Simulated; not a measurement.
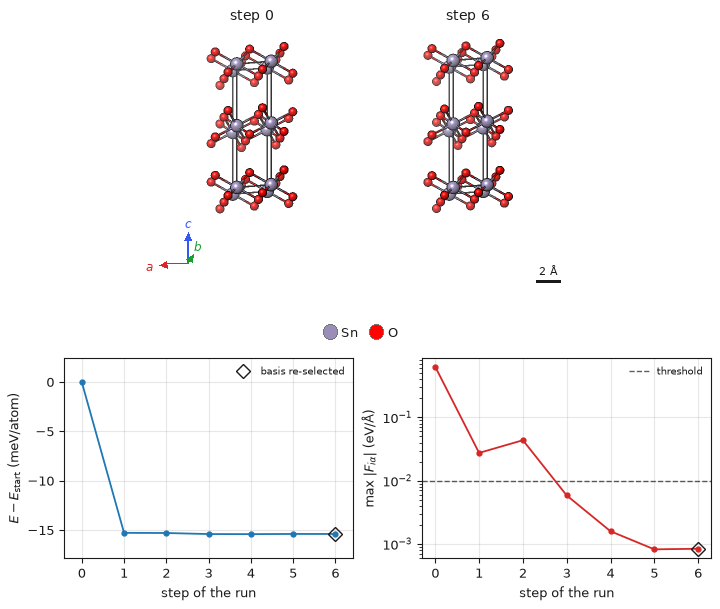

First and last geometry of a relaxation of crystalline SnO$_{2}$ (set up in P6_3/mmc), with the history of the run. Style: ball-and-stick. Shown: the cell of the calculation, from a free direction.

The run lets cell and atoms move.

These are results of an electronic-structure code, Kohn-Sham DFT of a periodic cell, r2SCAN, built-in PAW, not measurements.

Input file:
```yaml
crystal:
  lattice:
    - [3.2305756168, 0.0, 0.0]
    - [-1.6152878084, 2.797760553, 0.0]
    - [0.0, 0.0, 10.790562]
  atoms:
    - { symbol: Sn, position: [0.0, 0.0, 0.0] }
    - { symbol: Sn, position: [0.0, 0.0, 0.5] }
    - { symbol: O, position: [0.3333333333, 0.6666666667, 0.905862] }
    - { symbol: O, position: [0.3333333333, 0.6666666667, 0.594138] }
    - { symbol: O, position: [0.6666666667, 0.3333333333, 0.094138] }
    - { symbol: O, position: [0.6666666667, 0.3333333333, 0.405862] }
hamiltonian:
  xc: r2scan
  pseudopotentials: { kind: paw }
kpoints:
  mp_grid: { grid: [9, 9, 3] }
scf:
  occupations: { method: fermi_dirac, width: 0.05 }
output:
  forces: true
  stress: true
  eigenvalues: true
  write_density: true
  write_potential: true
  elf: true
  volumetric_format: npy
relax:
  f_tol: 0.01
  max_steps: 40
  cell: { stress_tol: 0.05 }
```

Command:
```bash
dft run input.yaml --threads 2 --pin off --max-ram 5632MiB --backend cpu --events-out ev --progress --plain --runs-dir out
```

> Read the history and describe the run.

It converged. The largest moves relative to the cell, 0.054 Å, are those of O atoms. Sn stays in place. Cell: a = b 3.231 → 3.189 Å (−1.3 %), c 10.791 → 11.100 Å (+2.9 %). Volume +0.2 %. Near-neighbour distances that change, for instance: O–Sn 2.124 → 2.091 Å. The space group stays P6_3/mmc (No. 194). The energy falls by 15.4 meV per atom in 5 accepted moves (6 points after the start). The largest force component goes from 0.63 to 0.00084 eV/Å. Pressure: −6.09 GPa at the start and 0.01 GPa at the end. At 1 point the geometry stayed and the basis and grid were re-selected for the new cell (energy shift of less than 0.05 meV per atom at most each time).

Limits of the set-up: layers or molecules are held without a dispersion correction, so any spacing between them is unreliable.

A run of the r2SCAN cell relaxation behind this (6 atoms in its input) took 38 s (wall time) on 2 threads of Arm Neoverse V2, with a peak memory of 0.6 GiB. The host was shared, and the program was a development build.
